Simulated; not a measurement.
# Calculations on InCu₂

**1. Relaxation**

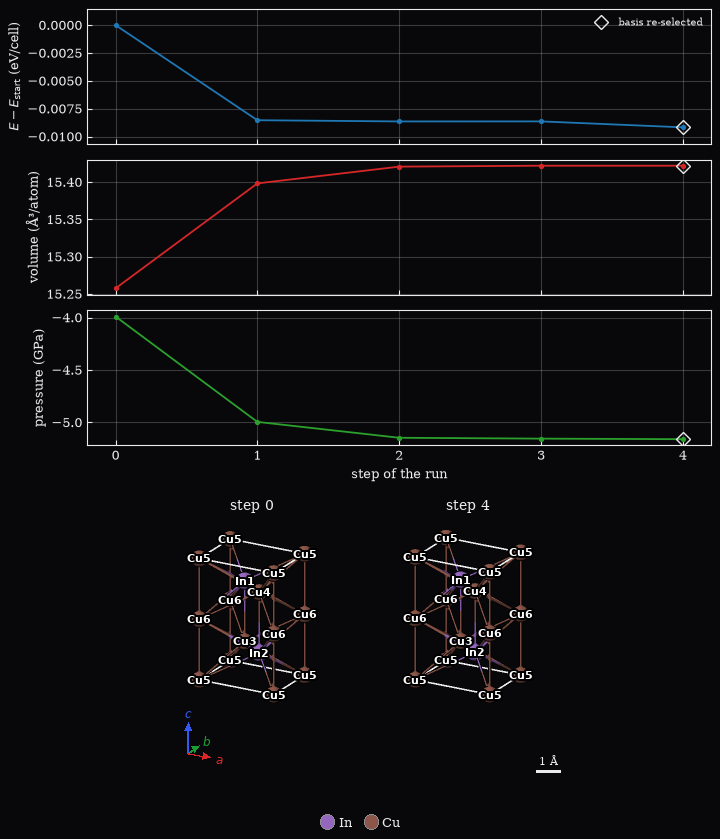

First and last geometry of a relaxation of solid InCu2 (set up in P6_3/mmc), with the history of the run. Style: ball-and-stick. Shown: the cell of the calculation, slightly off an axis.

Case: biaxial strain in the a-b plane of +3.0 %; c and atoms relaxed.

All numbers below come from an electronic-structure code, DFT PBEsol, scalar-relativistic, plane waves, PAW. (plane-wave cutoff 420 eV; k-point mesh 12 × 12 × 8; occupations gaussian; smearing width 0.1 eV; no spin polarisation; cell relaxed at fixed a, b, gamma; force threshold 0.008 eV/Å; at most 40 steps)

**Did the run converge, and what did it change?**

It converged. No atom moves by more than 0.005 Å relative to the cell. The drawn cell changes as follows: a = b unchanged at 4.525 Å, c 5.162 → 5.218 Å (+1.1 %); the volume changes by +1.1 %. Among the contacts that change: Cu5–Cu6 2.581 → 2.609 Å, In1–Cu3 2.581 → 2.609 Å, In1–Cu5 2.914 → 2.920 Å, Cu3–Cu5 2.914 → 2.920 Å. The space group stays P6_3/mmc (No. 194). Over 3 accepted moves (4 points after the start) the energy falls by 9.2 meV per cell of the calculation. All forces vanish by symmetry, so only the cell relaxes. Pressure: −3.99 GPa at the start and −5.16 GPa at the end. The SCF was repeated once at an unchanged geometry on a basis and grid sized afresh for the cell, which shifted the energy by 0.5 meV per cell of the calculation at most. Cost: 3.4 min on 1 thread of Arm Neoverse V1, on a shared host, peak memory 0.65 GiB.

| step | E − E(0), meV/atom | pressure, GPa | volume, Å³/atom | note |
| --- | --- | --- | --- | --- |
| 0 | 0.00 | -3.99 | 15.257 |  |
| 1 | -1.42 | -5.00 | 15.398 |  |
| 2 | -1.44 | -5.15 | 15.421 |  |
| 3 | -1.44 | -5.16 | 15.422 |  |
| 4 | -1.53 | -5.16 | 15.422 | same geometry, new basis |

**2. Relaxation**

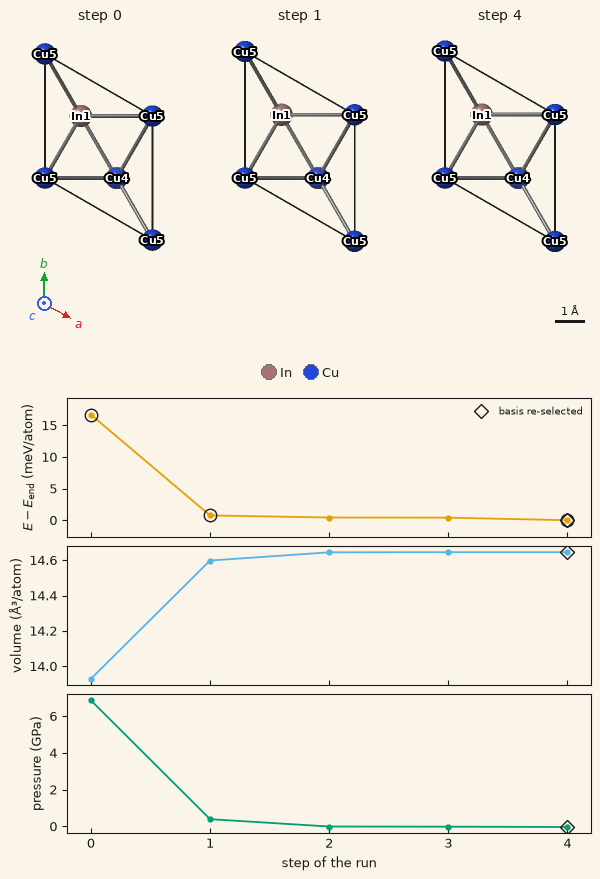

Frames of a relaxation of solid InCu₂ (set up in P6_3/mmc), marked on the history of the run. Style: ball-and-stick. Shown: the cell of the calculation, along the c axis.

Theory: DFT PBEsol, scalar-relativistic, plane waves, PAW. Settings: plane-wave cutoff 420 eV; k-point mesh 12 × 12 × 8; occupations gaussian; smearing width 0.1 eV; no spin polarisation; cell and atoms relaxed; force threshold 0.005 eV/Å; at most 80 steps.

**What happens along the run?**

The energy falls by 16.7 meV per atom in 3 accepted moves (4 points after the start). All forces vanish by symmetry, so only the cell relaxes. The pressure goes from 6.86 to −0.03 GPa. At 1 point the geometry stayed and the basis and grid were re-selected for the new cell (energy shift of 0.4 meV per atom at most each time). The atoms keep their places relative to the cell (all moves are under 0.005 Å). Cell: a = b 4.294 → 4.393 Å (+2.3 %), c 5.233 → 5.257 Å (+0.5 %). Volume +5.1 %. Near-neighbour distances that change, for instance: Cu–In 2.479 → 2.537 Å, Cu–Cu 2.803 → 2.857 Å, Cu–In 2.803 → 2.857 Å, Cu–In 2.616 → 2.628 Å. The space group stays P6_3/mmc (No. 194). Cost: 2.9 min on 1 thread of Arm Neoverse V1 (shared host), peak memory 0.63 GiB. From step 0 to 1: volume +4.8 %, energy −15.9 meV per atom. From step 1 to 4: volume +0.3 %, energy −0.8 meV per atom.

**3. Series**

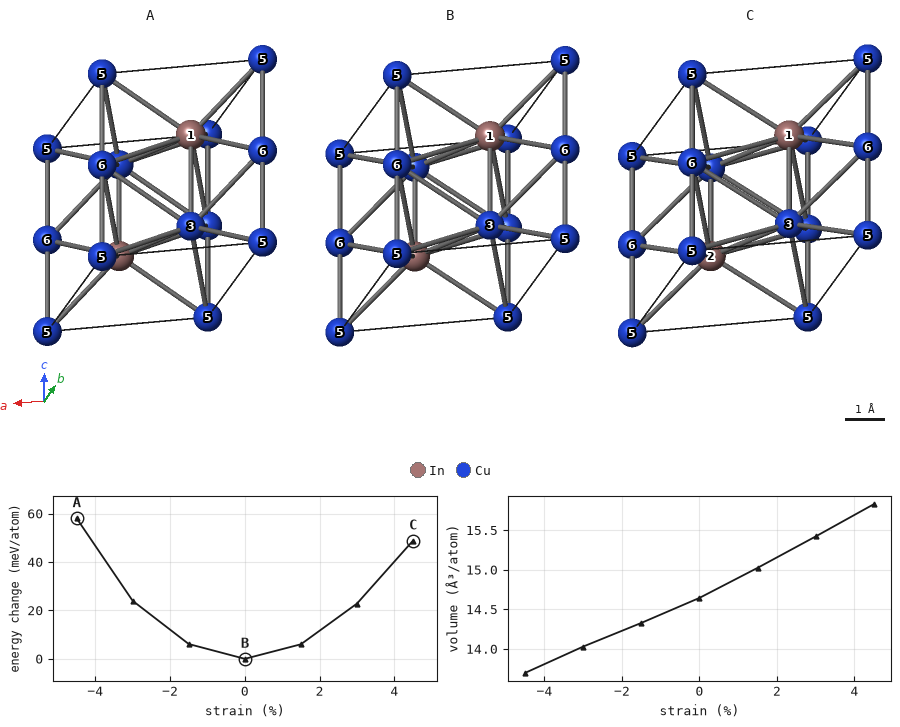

Members of a series of calculations on solid InCu₂ (set up in P6_3/mmc), marked on the first curve. The picture is a ball-and-stick view of the cell of the calculation, seen from a free direction.

These are results of DFT PBEsol, scalar-relativistic, plane waves, PAW, not measurements. Settings: plane-wave cutoff 420 eV; k-point mesh 12 × 12 × 8; occupations gaussian; smearing width 0.1 eV; no spin polarisation.

**Which kind of strain is it, and how does the structure respond?**

Biaxial strain in the a–b plane, c and atoms relaxed. A (strain −4.5 %): energy change 58.1 meV/atom, volume 13.70 Å³ per atom. B (strain 0.0 %): energy change 0.0 meV/atom, volume 14.65 Å³ per atom. C (strain 4.5 %): energy change 48.9 meV/atom, volume 15.83 Å³ per atom. The rest compares A with C. The drawn cell changes as follows: a = b 4.196 → 4.591 Å (+9.4 %), c 5.391 → 5.203 Å (−3.5 %); the volume changes by +15.6 %. Near-neighbour distances before and after: Cu–In 2.422 → 2.651 Å, Cu–Cu 2.772 → 2.953 Å, Cu–In 2.772 → 2.953 Å.
